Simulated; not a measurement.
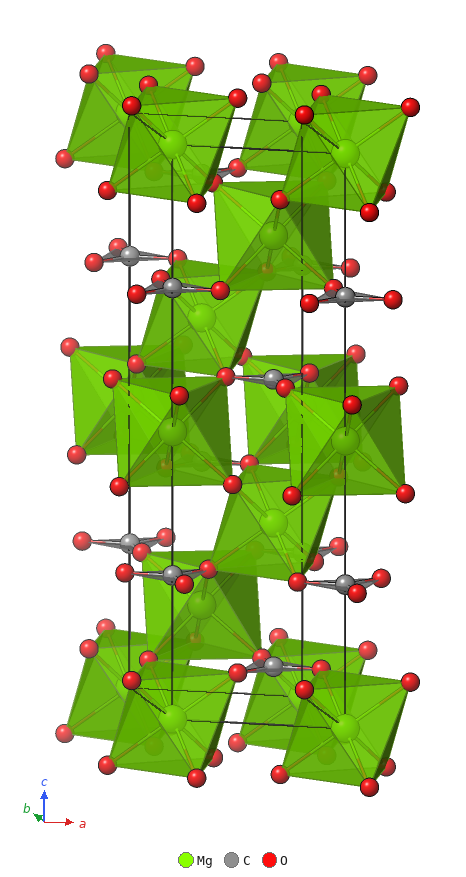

Polyhedral drawing of the structure, looking slightly off an axis. Atoms at the boundary of the conventional unit cell (the box) are drawn once for each face, edge or corner they touch. Some atoms of the next cells are drawn as well.

MgCO$_{3}$, space group R-3c (No. 167), a = 4.687 Å, b = 4.687 Å, c = 15.222 Å, α = 90.00°, β = 90.00°, γ = 120.00°. Provenance: a structure as deposited in the Crystallography Open Database. Earlier steps of the study may have refined or changed the cell and positions. It was run through an electronic-structure code as a DFT input.

This one geometry was computed with an electronic-structure code (DFT, plane waves, PAW) at three levels of theory: r2SCAN, PBE and LDA.

Q: Which level gives the highest pressure at this volume, and what does that say about its equilibrium volume?

A: Highest: PBE (0.0 GPa), which points to the largest equilibrium volume. Lowest, with the smallest volume: LDA (-9.9 GPa). Levels within 0.5 GPa of each other can't be told apart.

Q: How does the band gap change with the level of theory?

A: LDA: a gap of 4.84 eV, indirect; PBE: a gap of 5.02 eV, indirect; r2SCAN: a gap of 5.72 eV, indirect.

Q: Collect the results in a table.

A:
| level | cutoff (eV) | k-mesh of the run's cell | gap (eV) | pressure (GPa) |
| --- | --- | --- | --- | --- |
| r2SCAN | 500 | 6×6×6 | 5.72 | -5.6 |
| PBE | 420 | 6×6×6 | 5.02 | 0.0 |
| LDA | 420 | 6×6×6 | 4.84 | -9.9 |

Gaps are taken on the k-mesh, the band path or extra points of each run.

Wall time of the runs with 10 atoms in the input: LDA single point, 50 s; PBE single point, 50 s; r2SCAN single point, 67 s. They ran on 2 threads of Arm Neoverse V2. Launch command: `dft run input.yaml --threads 2 --pin off --max-ram 5120MiB --backend cpu --events-out ev --progress --plain --runs-dir out`. The times give a sense of scale, and aren't a controlled comparison. The hosts were shared with other jobs. The program was a development build.
